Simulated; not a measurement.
CuSi$_{4}$Ni$_{8}$ (slab)

The calculation's input:

```
crystal:
  lattice:
    - [3.8684636528, 0.0, 0.0]
    - [-1.9342318264, 3.350187797, 0.0]
    - [0.0, 0.0, 27.6047242021]
  atoms:
    - { symbol: Si, position: [0.6666666667, 0.3333333333, 0.3079183091] }
    - { symbol: Ni, position: [0.3333333333, 0.6666666667, 0.3079183091] }
    - { symbol: Ni, position: [0.0, 0.0, 0.3524485969] }
    - { symbol: Si, position: [0.3333333333, 0.6666666667, 0.3969788848] }
    - { symbol: Ni, position: [0.6666666667, 0.3333333333, 0.3969788848] }
    - { symbol: Ni, position: [0.0, 0.0, 0.4415091726] }
    - { symbol: Si, position: [0.6666666667, 0.3333333333, 0.4892114515] }
    - { symbol: Ni, position: [0.3333333333, 0.6666666667, 0.4849905034] }
    - { symbol: Ni, position: [0.0, 0.0, 0.5285162105] }
    - { symbol: Si, position: [0.3333333333, 0.6666666667, 0.5902950948] }
    - { symbol: Ni, position: [0.6666666667, 0.3333333333, 0.5734606546] }
    - { symbol: Ni, position: [0.0, 0.0, 0.6143727622] }
    - { symbol: Cu, position: [0.0, 0.0, 0.7071105118] }
basis:
  ecutwfc: 420
kpoints:
  mp_grid: { grid: [9, 9, 1] }
hamiltonian:
  xc: pbesol
scf:
  occupations: { method: gaussian, width: 0.1 }
output:
  forces: true
  eigenvalues: true
  write_density: true
  write_potential: true
  elf: true
  volumetric_format: npy
relax:
  adjacent_minimum: "off"
  f_tol: 0.03
  max_steps: 70
  constraints: [{ sites: [0, 1, 2, 3, 4, 5] }]
efield:
  axis: 3
  dipole_correction: true
  ramp_width: 0.04
```

Run with:

```sh
dft run input.yaml --threads 4 --pin off --max-ram 10240MiB --backend cpu --events-out ev --progress --plain --runs-dir out
```

The fields are those of the run's last geometry, not of the input's.

Relaxed with some atoms or directions held in place (force components of up to 1.1 eV/Å remain); computed without spin polarisation.

The calculation used DFT PBEsol, scalar-relativistic, plane waves, PAW.

Question: What can the converged valence pseudo-density and electron localisation function tell about the bonding?

Answer: Si–Ni (2.23 Å): ρ at the midpoint is about 0.54 e/Å³; the ELF peaks at about 0.70 between the atoms.
Cu–Ni (2.24 Å): ρ is about 0.41 e/Å³ halfway; the ELF is about 0.25 at the midpoint; no shared electron pair shows on this line.
Ni–Ni (2.35 Å): ρ at the midpoint is about 0.39 e/Å³; the ELF is about 0.25 at the midpoint (no shared electron pair shows on this line).
Si–Ni (2.29 Å): ρ is about 0.49 e/Å³ halfway; the ELF peaks at about 0.70 in the valence shell of Si, 0.9 Å from its nucleus, and is about 0.50 at the midpoint.

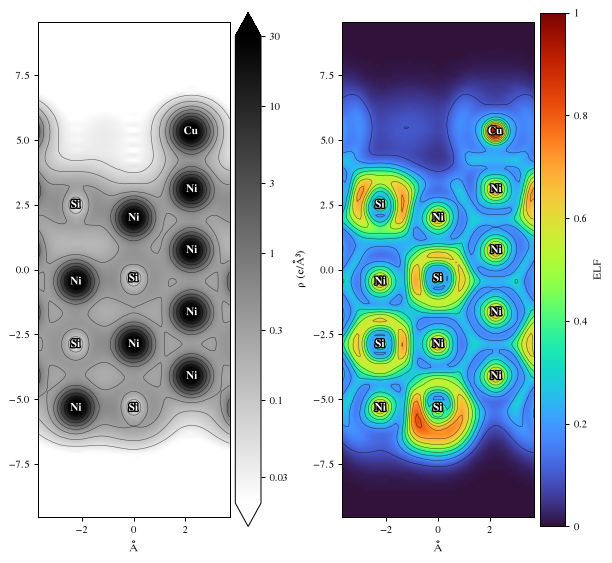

Computed valence pseudo-density and electron localisation function on the (110) plane of the calculation cell, a cut from vacuum to vacuum, in this order. 

The density is the valence pseudo-density of a PAW calculation; it isn't the true density close to the nuclei.

Run time: the PBEsol relaxation behind this (13 atoms in its input) took 2.3 min on 4 threads of Intel Xeon Platinum 8375C (Ice Lake), with a peak memory of 1.3 GiB. The host was shared, and the program was a development build.
